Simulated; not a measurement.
A periodic structure is given below.

```
CELL_PARAMETERS angstrom
5.74538 0.00000 0.00000
0.00000 0.00000 -5.74538
0.00000 5.74538 0.00000
ATOMIC_POSITIONS crystal
As 0.71519 0.75000 0.23259
As 0.21519 0.75000 0.73259
As 0.21519 0.25000 0.23259
As 0.71519 0.25000 0.73259
Ga 0.50000 0.50000 0.00000
Ga 0.00000 0.50000 0.50000
Ga 0.00000 0.00000 0.00000
Ga 0.50000 0.00000 0.50000
```

Interpret the file: composition, symmetry and coordination.

The structure is one of GaAs. All rotations and mirrors are lost; the group is P1. It is a distorted form of a face-centred cubic structure, space group F-43m (No. 216) within 0.45 Å: zinc blende (sphalerite type). Content of the cell: 4 Ga, 4 As (Z = 4). Each As atom has four Ga in a distorted tetrahedral arrangement at 2.32 to 2.66 Å around it. Ga is surrounded by four As in a distorted tetrahedral arrangement at 2.32 to 2.66 Å. The bonds build a three-dimensional framework.

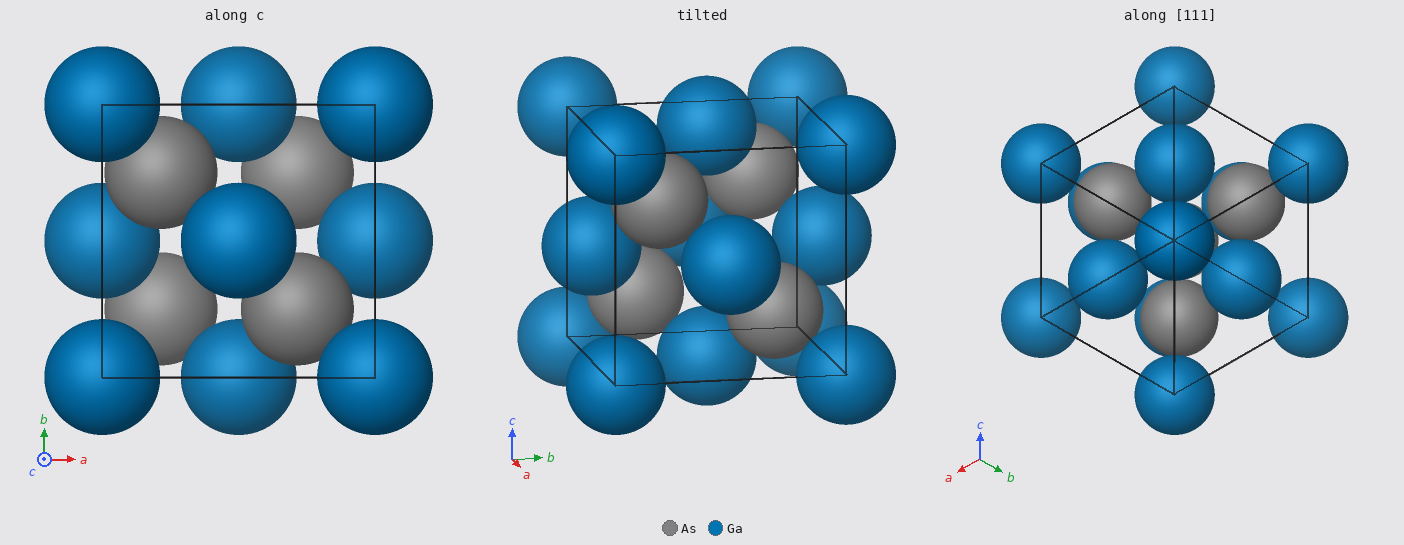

The image is a space-filling drawing of a crystal, viewed along the c axis, slightly off an axis and along [111]. The parallelepiped is the drawn cell (a repeat of the simulation cell).

Starting structure: a structure as deposited in the Crystallography Open Database. The cell was then strained or its atoms displaced on purpose. It was run through an electronic-structure code as a DFT input.

At this level of theory the cell isn't at rest (force components up to 1.7 eV/Å), so its distances can differ from those at equilibrium, the more so the softer the solid.

The PBE single point behind this (2 atoms in its input) needed 31 s of wall time on 2 threads of Intel Xeon at 2.5 GHz (Skylake/Cascade Lake), with a peak memory of 0.73 GiB. The command was `dft run input.yaml --threads 2 --pin off --max-ram 5120MiB --backend cpu --events-out ev --progress --plain --runs-dir out`. The host was shared with other jobs. The program was a development build.
